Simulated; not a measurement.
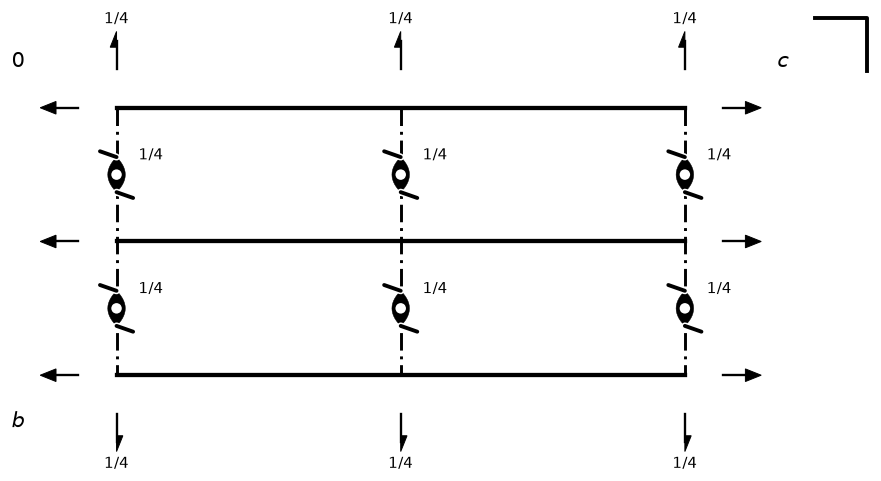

Symmetry elements of a space group, projected down a, computed from the operations of a computed or model structure of composition TiClO.

Graphical symbols as in the International Tables (origin upper left, heights as fractions; handed screw axes are marked by their printed symbols).

### Which space group is it?

Pmmn, No. 59, origin choice 1; primitive orthorhombic, point group mmm, 8 general positions a cell.

### List the elements shown.

2₁ axes along a at (1/4, 0), (1/4, 1/2), (3/4, 0), (3/4, 1/2); inversion centres at (1/4, 0; a height 1/4), (1/4, 1/2; a height 1/4), (3/4, 0; a height 1/4), (3/4, 1/2; a height 1/4); mirror planes normal to b, at y = 0, 1/2; n glide planes normal to c, at z = 0, 1/2; a mirror plane normal to a at height 0; 2 axes along c at height 0; 2₁ axes along b at height 1/4. Heights repeat every half period; positions are (b, c) fractions, modulo 1.

The calculation behind this (6 atoms in its input) took 52 s of wall time on 2 threads of AMD EPYC 9R45 (Zen 5), with a peak memory of 0.99 GiB. The host was shared, and the program was a development build.
